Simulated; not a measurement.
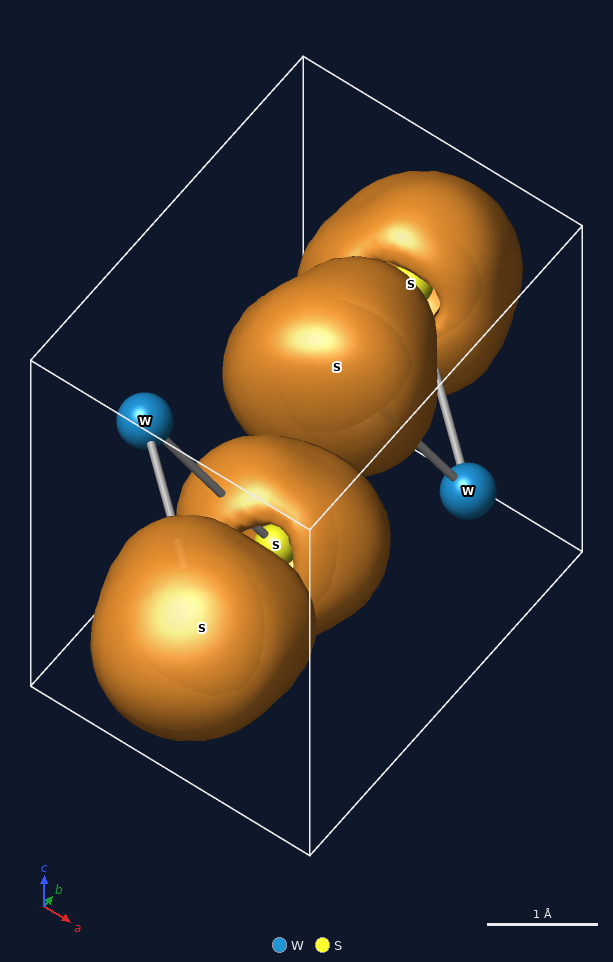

The picture shows: WS$_{2}$. Isosurface of the ELF at 0.75 (orange), seen slightly off an axis. Core shells and regions of very low density are left out. Sticks mark near contacts.

Space group P2₁/m (the run itself found P-1); a structure from a database of computed crystals, not necessarily the ambient phase; changed on purpose from its base cell (mode 4 frozen in at -0.521 Å, normal strain along x -0.0350); not relaxed (largest force 0.5 eV/Å); computed pressure about 9 GPa in this cell.

These are results of an electronic-structure code, DFT LDA+D3(BJ), scalar-relativistic, plane waves, PAW, not measurements.

In a PAW calculation such maps are meaningful between the atoms, not at the nuclei.

Question: Describe the localisation domains.

Answer: The surface consists of four regions wrapped around S (the valence shell of each), counted in one cell of 6 atoms. Regions shared between cells count once. Along the contacts the grid gives the following. W–S (2.33 Å): the ELF peaks at about 0.85 in the valence shell of S, 0.8 Å from its nucleus, and is about 0.45 at the midpoint. W–S (2.38 Å): the ELF peaks at about 0.85 in the valence shell of S, 0.8 Å from its nucleus, and is about 0.45 at the midpoint.

Question: Does the calculation give a band gap?

Answer: It is gapped, with a Kohn–Sham gap of 0.41 eV on the k-point mesh (the band edges may lie off the mesh, which would make the gap smaller).

The LDA+D3(BJ) single point behind this (6 atoms in its input) took 56 s of wall time on 2 threads of Arm Neoverse N1, with a peak memory of 0.77 GiB. Command: `dft run input.yaml --threads 2 --pin off --max-ram 4096MiB --backend cpu --events-out ev --progress --plain --runs-dir out`. The host was shared with other jobs. The program was a development build.
